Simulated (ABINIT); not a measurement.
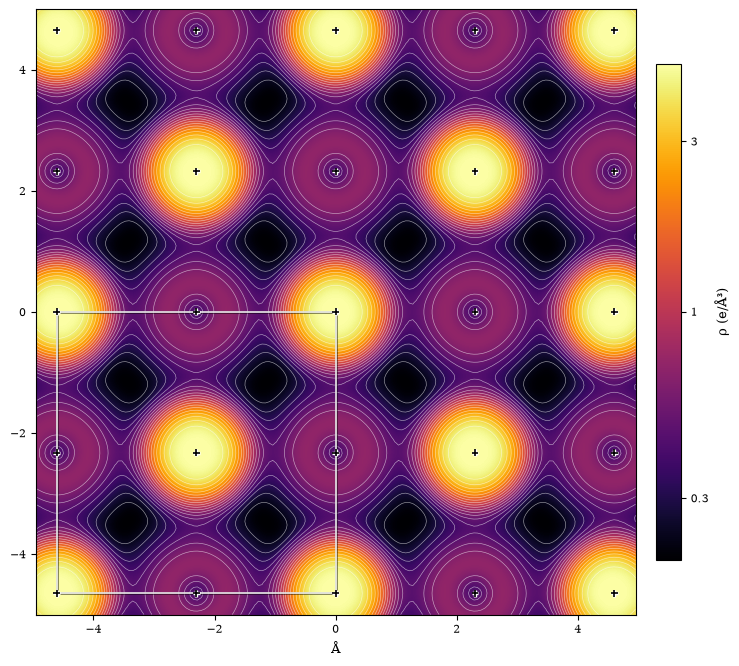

The valence pseudo-density on a plane through atoms (crosses mark nuclei in the plane).

Method: ABINIT, Kohn-Sham DFT of a periodic cell, PBEsol, JTH PAW PBE v2.0.

Candidates:
A. TiO₂, a = 4.60 Å, b = 4.60 Å, c = 2.96 Å, α = 90.00°, β = 90.00°, γ = 90.00°. Space group P4₂/mnm; a cell that goes back to a database of computed crystals (as listed there, or changed since), not necessarily the ambient phase; computed pressure about −2 GPa in this cell.
B. InP, a = 4.17 Å, b = 4.17 Å, c = 6.84 Å, α = 90.00°, β = 90.00°, γ = 120.00°. Space group P6₃mc; a cell that goes back to a database of computed crystals (as listed there, or changed since), not necessarily the ambient phase.
C. ZrB, a = 3.29 Å, b = 3.29 Å, c = 4.60 Å, α = 90.00°, β = 90.00°, γ = 90.00°. Space group I4/mmm; computed pressure about 32 GPa in this cell.

Which system is this?

Candidate C: ZrB on the (11̄0) plane of the conventional cell, which holds Zr and B. Zr–B (2.30 Å): ρ is about 0.49 e/Å³ halfway.

Wall time of the runs: PBEsol single point (2 atoms), 35 s on one thread of Arm Neoverse N1; PBEsol band structure (2 runs, 4 to 6 atoms), 2.2 to 3.4 min each on one thread of Intel Xeon 6975P-C (Granite Rapids). The times give a sense of scale, and aren't a controlled comparison. The hosts were shared with other jobs.
